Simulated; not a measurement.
**Geometry relaxation, with input and output: SiO$_{2}$ (part 1 of 2)**

System: SiO$_{2}$ (I-42d, 12 atoms in the cell).
Method: DFT r2SCAN, scalar-relativistic, plane waves, PAW, no spin polarisation.

The structure derives from a Materials Project entry. It belongs to a series of runs on one base structure; here: uniaxial strain along c, a, b and atoms relaxed: +1.5 %. Figures and captions count atoms from 1; the log counts them from 0 in places.

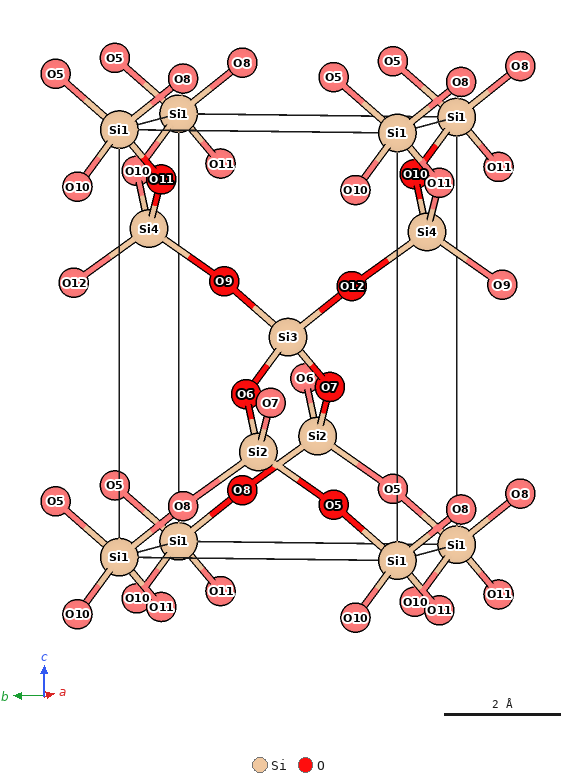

Fig. 1: The input geometry (ball-and-stick view of the cell of the calculation, seen at an oblique angle; neighbours outside the cell are drawn fainter; atoms are numbered from 1 in the order of the input). An atom can appear more than once, as a periodic image.

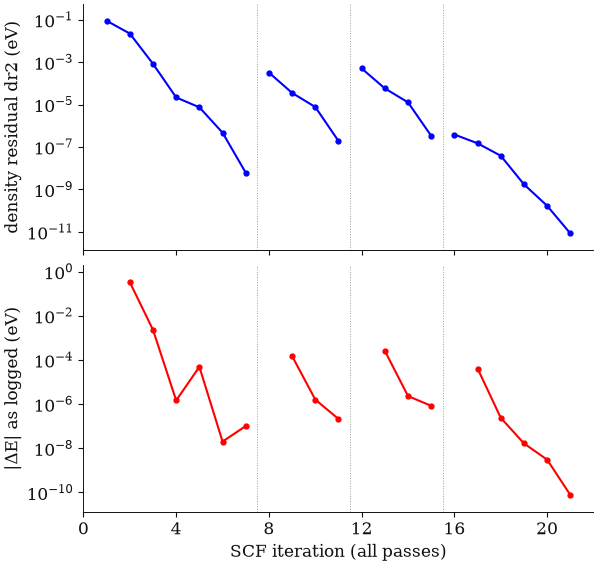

Fig. 2: Convergence of the self-consistent field: density residual dr2 and size of the energy change against the SCF iteration. The dotted lines part the SCF passes of the relaxation: geometry steps, rejected trials and re-solves on a re-selected basis. The passes take 7, 4, 4 and 6 iterations.

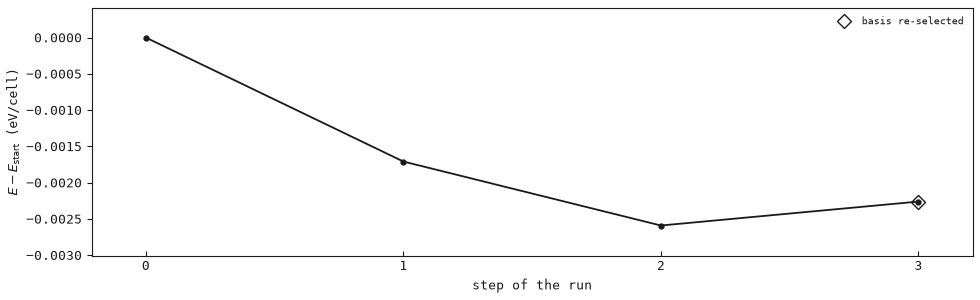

Fig. 3: Progress of the relaxation, step by step (the first geometry is step 0 here and step 1 in the log). After 2 geometry steps the energy has fallen by 2.6 meV per cell of the calculation. The largest force component goes from 0.057 to 0.0012 eV/Å. The pressure goes from −1.23 to −0.44 GPa. No atom moves by more than 0.005 Å relative to the cell. The volume changes by −0.5 %, with a = b 4.930 → 4.917 Å (−0.3 %), c stays at 7.428 Å. The space group stays I-42d (No. 122). A last SCF at the same geometry on a re-selected plane-wave basis shifts the energy by +0.3 meV per cell of the calculation.

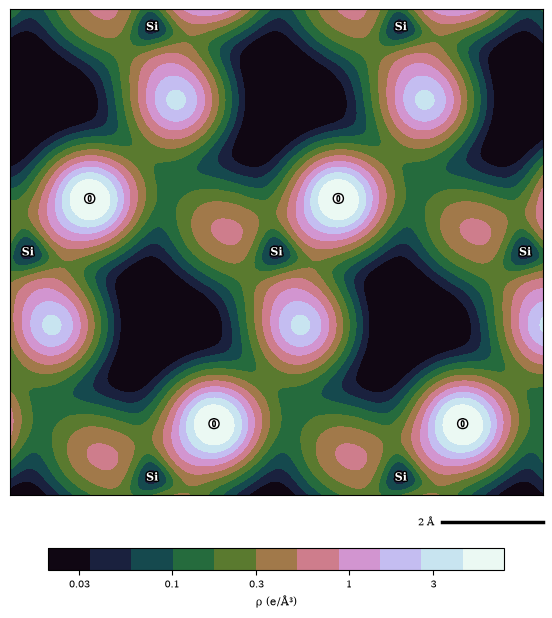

Fig. 4: Valence electron density on the (101̄) plane of the conventional cell. The section cuts through Si and O sites. Si–O (1.61 Å): the density is about 1.3 e/Å³ at the midpoint. Away from the nuclei the density in this plane falls to 0.004 e/Å³ at its lowest. The fields are those of the smooth PAW valence density.

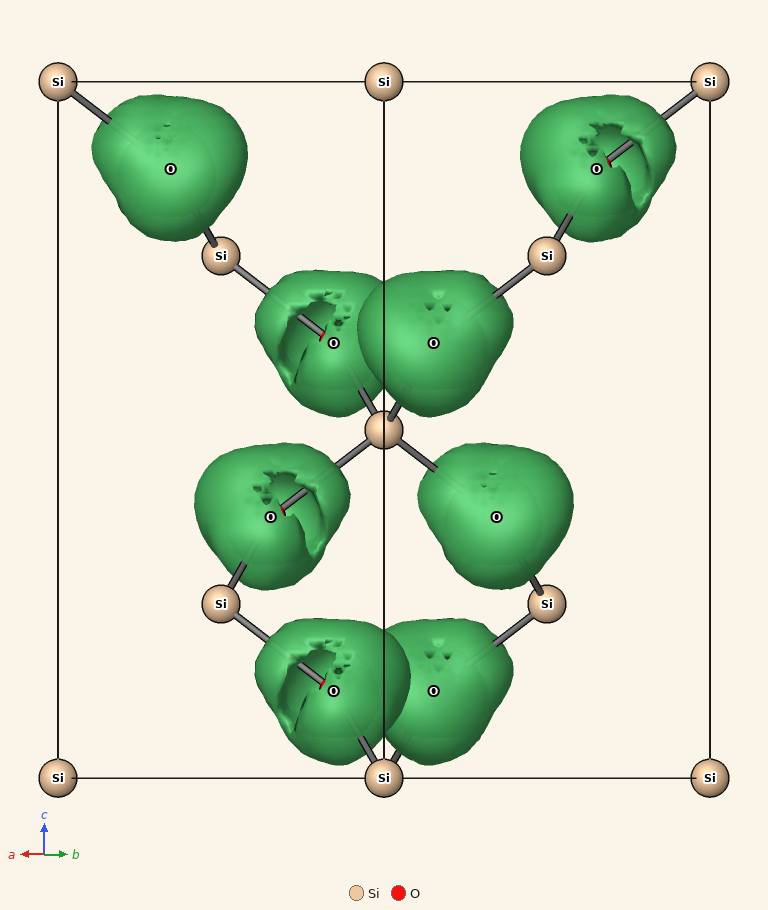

Fig. 5: Isosurface of the ELF at 0.8 (green), seen along [110]. Core shells and regions of very low density are left out. Sticks mark near contacts. The outline is the cell set on symmetry axes. Values along some short contacts: Si–O (1.61 Å): the ELF peaks at about 0.85 between the atoms, which marks a polar covalent bond.

These pictures come from the run below.

Input file:
```yaml
crystal:
  lattice:
    - [4.9302242579, 0.0, 0.0]
    - [0.0, 4.9302242579, 0.0]
    - [0.0, 0.0, 7.4276207998]
  atoms:
    - { symbol: Si, position: [0.0, 0.0, 0.0] }
    - { symbol: Si, position: [0.0, 0.5, 0.25] }
    - { symbol: Si, position: [0.5, 0.5, 0.5] }
    - { symbol: Si, position: [0.5, 0.0, 0.75] }
    - { symbol: O, position: [0.0974564812, 0.25, 0.125] }
    - { symbol: O, position: [0.25, 0.5974564812, 0.375] }
    - { symbol: O, position: [0.75, 0.4025435188, 0.375] }
    - { symbol: O, position: [0.9025435188, 0.75, 0.125] }
    - { symbol: O, position: [0.5974564812, 0.75, 0.625] }
    - { symbol: O, position: [0.75, 0.0974564812, 0.875] }
    - { symbol: O, position: [0.25, 0.9025435188, 0.875] }
    - { symbol: O, position: [0.4025435188, 0.25, 0.625] }
basis:
  ecutwfc: 500
kpoints:
  mp_grid: { grid: [6, 6, 4] }
hamiltonian:
  xc: r2scan
scf:
  occupations: { method: gaussian, width: 0.02 }
output:
  forces: true
  stress: true
  eigenvalues: true
  write_density: true
  write_potential: true
  elf: true
  volumetric_format: npy
relax:
  adjacent_minimum: "off"
  f_tol: 0.008
  max_steps: 40
  cell: { stress_tol: 0.015, fix: [c, angles] }
```

Command:
```bash
dft run input.yaml --threads 1 --pin off --max-ram 2560MiB --backend cpu --events-out ev --progress --plain --runs-dir out
```

Output:
```
Engine: dft, aarch64-unknown-linux-gnu
Pseudopotentials: kind: paw
Pseudopotential: Si, paw, valence charge 4, recommended cutoff 500 eV (meta_gga), Si.paw
Pseudopotential: O, paw, valence charge 6, recommended cutoff 500 eV (meta_gga), O.paw
Functional definition: r2SCAN
  parameter k0 = 0.174
  parameter k1 = 0.065
  parameter a1 = 4.9479
  exchange = r2scan_x(k0 = k0, k1 = k1, a1 = a1)
  correlation = r2scan_c
Crystal: 12 atoms, lattice volume = 180.544 Å³
Basis set: ecut = 500 eV, 4571 PW (Γ), exchange–correlation on 144×144×240 points (64 copies of the dense FFT grid, shifted against one another)
Bands: 44, of which v1, the nominal top of the filled ones, is band 32 counted from 1 (31 counted from 0)
Symmetry: 16 space group operations
Space group: I-42d (ITA 122), of the structure as read, at distance tolerance 5.7e-5 Å
k-points: 30 of 144 (time reversal used)
Non-local potential: Si, projectors of the file, l = 0: 2, l = 1: 2, l = 2: 2
Non-local potential: O, projectors of the file, l = 0: 2, l = 1: 2, l = 2: 1
PAW form: soft (Blöchl's): semilocal exchange-correlation on the pseudo side does not see the compensation charge
PAW frozen core: Si, regenerated for the run's functional (the file was generated under x = pbe(κ = 0.804, μ = 0.2195149727645171), c = pbe(β = 0.06672455060314922))
PAW frozen core: O, regenerated for the run's functional (the file was generated under x = pbe(κ = 0.804, μ = 0.2195149727645171), c = pbe(β = 0.06672455060314922))
PAW one-centre angular grid: Si, 302 points (default); XC on 160 Gauss nodes
PAW one-centre angular grid: O, 302 points (default); XC on 160 Gauss nodes
Initial density: superposition of atomic densities (neutral atoms: chi_scale 0, normalization atom), corrected by the library's trained network
Initial wavefunctions: pseudopotential atomic-orbital guess
Functional: x = r2scan, c = r2scan; τ floored in thin density (d = 2e-4 eV/Å³)
SCF iter   1: F=—  HF=-7119.976464 eV  |F-HF|=—  |Δ(HF+E_count)|=         —  Δρ=7.03e-3  dr2=8.89e-2  dr2_τ=1.05e0  ethr=1.77e-3  ⟨swp⟩=7.5  Hψ=6849  notcnv=0  defer=16
preconditioner: auto → Resta (q_TF=auto, 2.295 Å⁻¹)  ε∞=2.5  [insulator: Δε(μ)=6.545 eV  Ē_g=17.828 eV  σ=0.020 eV  W_gap=1.00  n_scr=36 (ndim 8)  ℏωp=22.1 eV  f_vac=0.253  D(μ)=0.00/eV (n_scr^D=0)  ε∞_Penn≈2.5]
SCF iter   2: F=—  HF=-7120.305975 eV  |F-HF|=—  |Δ(HF+E_count)|=   3.30e-1  Δρ=4.40e-3  dr2=2.22e-2  dr2_τ=2.06e-3  ethr=1.39e-4  ⟨swp⟩=3.3  Hψ=2953  notcnv=0  defer=157
SCF iter   3: F=—  HF=-7120.303669 eV  |F-HF|=—  |Δ(HF+E_count)|=   2.31e-3  Δρ=7.26e-4  dr2=8.34e-4  dr2_τ=2.01e-4  ethr=3.47e-5  ⟨swp⟩=2.0  Hψ=2086  notcnv=0  defer=157
SCF iter   4: F=—  HF=-7120.303670 eV  |F-HF|=—  |Δ(HF+E_count)|=   1.46e-6  Δρ=1.65e-4  dr2=2.16e-5  dr2_τ=3.07e-6  ethr=1.30e-6  ⟨swp⟩=2.1  Hψ=2117  notcnv=0  defer=157
SCF iter   5: F=—  HF=-7120.303719 eV  |F-HF|=—  |Δ(HF+E_count)|=   4.87e-5  Δρ=6.49e-5  dr2=7.43e-6  dr2_τ=2.79e-7  ethr=3.38e-8  ⟨swp⟩=2.0  Hψ=2121  notcnv=0  defer=157
SCF iter   6: F=—  HF=-7120.303719 eV  |F-HF|=—  |Δ(HF+E_count)|=   2.01e-8  Δρ=1.53e-5  dr2=4.73e-7  dr2_τ=8.12e-9  ethr=1.16e-8  ⟨swp⟩=2.9  Hψ=2300  notcnv=0  defer=157
SCF iter   7: F=-7120.303719 eV  HF=-7120.303719 eV  |F-HF|=8.56e-9  |Δ(HF+E_count)|=   1.01e-7  Δρ=1.61e-6  dr2=6.14e-9  dr2_τ=2.79e-10  ethr=1.56e-10  ⟨swp⟩=16.9  Hψ=10612  notcnv=0
SCF 1 converged in 7 iterations: F = -7120.303719 eV  dr2 = 6.14e-9
  greatest PAW one-centre occupation: 0.869 electrons in one spin orbital (limit 2), on the O atom at site 11 (counted from 0), in its partial waves of l = 0
relax step   1: F+E_penalty+E_count = -7120.30371920 eV  Δ(F+E_penalty+E_count) = +0.000e0 eV  max|allowed force component| = 5.706e-2 eV/Å  Δτ_max = 0.0000 Å  P = -1.229 GPa  Ω = 180.544 Å³  fix = [c, alpha, beta, gamma]  reactions: c -2.010 GPa  (7 SCF iters, dr2 threshold 1.00e-7 eV, accepted)
Crystal: 12 atoms, lattice volume = 180.124 Å³
Initial density: handed on by an earlier stage of this run
Initial wavefunctions: those handed on with the density
iter 1 solved again at ethr=5.59e-7 eV; its pass at ethr=3.10e-3 eV (dr2=3.57e-4 eV) is discarded
SCF iter   1: F=—  HF=-7120.305281 eV  |F-HF|=—  |Δ(HF+E_count)|=         —  Δρ=4.43e-4  dr2=3.22e-4  dr2_τ=3.96e-4  ethr=5.59e-7  ⟨swp⟩=2.5  Hψ=5051  notcnv=0
preconditioner: auto → Resta (q_TF=auto, 2.296 Å⁻¹)  ε∞=2.6  [insulator: Δε(μ)=6.516 eV  Ē_g=17.772 eV  σ=0.020 eV  W_gap=1.00  n_scr=36 (ndim 8)  ℏωp=22.1 eV  f_vac=0.253  D(μ)=0.00/eV (n_scr^D=0)  ε∞_Penn≈2.6]
SCF iter   2: F=—  HF=-7120.305429 eV  |F-HF|=—  |Δ(HF+E_count)|=   1.49e-4  Δρ=1.53e-4  dr2=3.54e-5  dr2_τ=6.03e-6  ethr=5.02e-7  ⟨swp⟩=2.0  Hψ=2573  notcnv=0
SCF iter   3: F=—  HF=-7120.305428 eV  |F-HF|=—  |Δ(HF+E_count)|=   1.60e-6  Δρ=6.24e-5  dr2=7.69e-6  dr2_τ=2.95e-7  ethr=5.52e-8  ⟨swp⟩=1.0  Hψ=1320  notcnv=0
SCF iter   4: F=-7120.305428 eV  HF=-7120.305428 eV  |F-HF|=2.34e-7  |Δ(HF+E_count)|=   2.12e-7  Δρ=1.17e-5  dr2=1.92e-7  dr2_τ=1.30e-8  ethr=1.87e-9  ⟨swp⟩=10.6  Hψ=10927  notcnv=0
SCF 2 converged in 4 iterations: F = -7120.305428 eV  dr2 = 1.92e-7
relax step   2: F+E_penalty+E_count = -7120.30542813 eV  Δ(F+E_penalty+E_count) = -1.709e-3 eV  max|allowed force component| = 3.250e-2 eV/Å  Δτ_max = 0.0004 Å  P = -0.880 GPa  Ω = 180.124 Å³  energy of the carried Pulay correction = +1.428e-4 eV  fix = [c, alpha, beta, gamma]  reactions: c -1.704 GPa  (4 SCF iters, dr2 threshold 1.20e-6 eV, accepted)
Crystal: 12 atoms, lattice volume = 179.604 Å³
Basis set: ecut = 500 eV, 4539 PW (Γ), exchange–correlation on 144×144×240 points (64 copies of the dense FFT grid, shifted against one another)
iter 1 solved again at ethr=8.73e-7 eV; its pass at ethr=3.10e-3 eV (dr2=5.59e-4 eV) is discarded
SCF iter   1: F=—  HF=-7120.306053 eV  |F-HF|=—  |Δ(HF+E_count)|=         —  Δρ=5.50e-4  dr2=5.04e-4  dr2_τ=5.91e-4  ethr=8.73e-7  ⟨swp⟩=3.0  Hψ=5128  notcnv=0
preconditioner: auto → Resta (q_TF=auto, 2.297 Å⁻¹)  ε∞=2.6  [insulator: Δε(μ)=6.531 eV  Ē_g=17.799 eV  σ=0.020 eV  W_gap=1.00  n_scr=36 (ndim 8)  ℏωp=22.2 eV  f_vac=0.252  D(μ)=0.00/eV (n_scr^D=0)  ε∞_Penn≈2.6]
SCF iter   2: F=—  HF=-7120.306311 eV  |F-HF|=—  |Δ(HF+E_count)|=   2.58e-4  Δρ=1.89e-4  dr2=5.78e-5  dr2_τ=9.25e-6  ethr=7.88e-7  ⟨swp⟩=2.0  Hψ=2571  notcnv=0
SCF iter   3: F=—  HF=-7120.306309 eV  |F-HF|=—  |Δ(HF+E_count)|=   2.31e-6  Δρ=7.72e-5  dr2=1.27e-5  dr2_τ=4.73e-7  ethr=9.03e-8  ⟨swp⟩=1.0  Hψ=1320  notcnv=0
SCF iter   4: F=-7120.306310 eV  HF=-7120.306309 eV  |F-HF|=4.31e-7  |Δ(HF+E_count)|=   8.31e-7  Δρ=1.52e-5  dr2=3.34e-7  dr2_τ=2.15e-8  ethr=8.55e-10  ⟨swp⟩=10.4  Hψ=11098  notcnv=0
SCF 3 converged in 4 iterations: F = -7120.306310 eV  dr2 = 3.34e-7
relax step   3: F+E_penalty+E_count = -7120.30630976 eV  Δ(F+E_penalty+E_count) = -8.816e-4 eV  max|allowed force component| = 1.230e-3 eV/Å  Δτ_max = 0.0004 Å  P = -0.438 GPa  Ω = 179.604 Å³  energy of the carried Pulay correction = +3.203e-4 eV  fix = [c, alpha, beta, gamma]  reactions: c -1.314 GPa  (4 SCF iters, dr2 threshold 5.47e-7 eV, accepted)
Initial wavefunctions: pseudopotential atomic-orbital guess (no wavefunctions were taken with the density)
iter 1 solved again at ethr=2.15e-7 eV; its pass at ethr=3.10e-3 eV (dr2=1.38e-4 eV) is discarded
```

Timing: the r2SCAN cell relaxation behind this (12 atoms in its input) took 2.6 min of wall time on one thread of Arm Neoverse V2, with a peak memory of 0.74 GiB. The host was shared with other jobs. The program was a development build.
